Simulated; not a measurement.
Input

```
crystal:
  lattice:
    - [-7.7097050983, 0.0, 0.0]
    - [0.0, -7.7097050983, 0.0]
    - [3.8548525492, 3.8548525492, 6.9317428803]
  atoms:
    - { symbol: Gd, position: [0.3652566924, 0.6152566924, 0.2305133848], spin: 7.62 }
    - { symbol: Gd, position: [0.3652566924, 0.1152566924, 0.2305133848], spin: 7.62 }
    - { symbol: Gd, position: [0.8652566924, 0.6152566924, 0.2305133848], spin: 7.62 }
    - { symbol: Gd, position: [0.8652566924, 0.1152566924, 0.2305133848], spin: 7.62 }
    - { symbol: Gd, position: [0.3847433076, 0.6347433076, 0.7694866152], spin: 7.62 }
    - { symbol: Gd, position: [0.3847433076, 0.1347433076, 0.7694866152], spin: 7.62 }
    - { symbol: Gd, position: [0.8847433076, 0.6347433076, 0.7694866152], spin: 7.62 }
    - { symbol: Gd, position: [0.8847433076, 0.1347433076, 0.7694866152], spin: 7.62 }
    - { symbol: S, position: [0.57226223, 0.82226223, 0.6445244599] }
    - { symbol: S, position: [0.57226223, 0.32226223, 0.6445244599] }
    - { symbol: S, position: [0.07226223, 0.82226223, 0.6445244599] }
    - { symbol: S, position: [0.07226223, 0.32226223, 0.6445244599] }
    - { symbol: S, position: [0.67773777, 0.42773777, 0.3554755401] }
    - { symbol: S, position: [0.67773777, 0.92773777, 0.3554755401] }
    - { symbol: S, position: [0.17773777, 0.42773777, 0.3554755401] }
    - { symbol: S, position: [0.17773777, 0.92773777, 0.3554755401] }
    - { symbol: F, position: [0.0, 0.5, 0.0] }
    - { symbol: F, position: [0.0, 0.0, 0.0] }
    - { symbol: F, position: [0.5, 0.5, 0.0] }
    - { symbol: F, position: [0.5, 0.0, 0.0] }
    - { symbol: F, position: [0.25, 0.25, 0.0] }
    - { symbol: F, position: [0.25, 0.75, 0.0] }
    - { symbol: F, position: [0.75, 0.25, 0.0] }
    - { symbol: F, position: [0.75, 0.75, 0.0] }
basis:
  ecutwfc: 420
  xc_grid: 2
kpoints:
  mp_grid: { grid: [2, 2, 2], shift: [0.0, 0.0, 0.0] }
hamiltonian:
  xc: pbe
  hubbard: { sites: [{ species: Gd, l: f, u_eff: 6.0 }] }
scf:
  occupations: { method: gaussian, width: 0.02 }
  lower_state_search: "off"
output:
  forces: true
  stress: true
  eigenvalues: true
  populations: true
  write_density: true
  write_potential: true
  elf: true
  volumetric_format: npy
magnetization:
  spin_polarized: true
```

Run with:

```sh
dft run input.yaml --threads 8 --pin off --max-ram 14336MiB --backend cpu --events-out ev --progress --plain --runs-dir out
```

Space group P4/nmm; Hubbard U of 6 eV on Gd f only; spin-polarised.

Computed with DFT PBE+U, scalar-relativistic, plane waves, PAW.

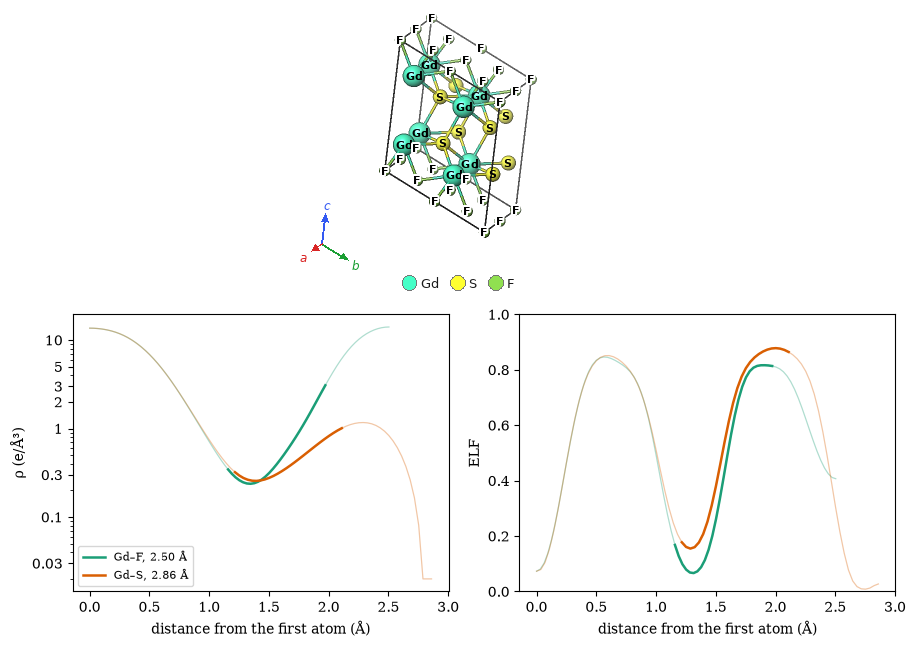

GdSF. Valence charge density (pseudo) and electron localisation function along straight lines between neighbouring atoms. Thin, pale parts lie inside the atomic spheres. The structure is drawn too.

The density is the valence pseudo-density of a PAW calculation; it isn't the true density close to the nuclei.

Q: Compare the contacts.

A: Gd–F (2.50 Å): ρ is about 0.26 e/Å³ halfway; the ELF is about 0.10 at the midpoint; no shared electron pair shows on this line.
Gd–S (2.86 Å): ρ is about 0.26 e/Å³ halfway; the ELF peaks at about 0.90 in the valence shell of S, 0.9 Å from its nucleus, and drops to about 0.15 between the two atoms (no shared electron pair shows on this line).

Time and hardware: the PBE+U single point behind this (24 atoms in its input) took 17 s of wall time on 8 threads of Arm Neoverse V2, with a peak memory of 2.6 GiB. The host was shared, and the program was a development build.
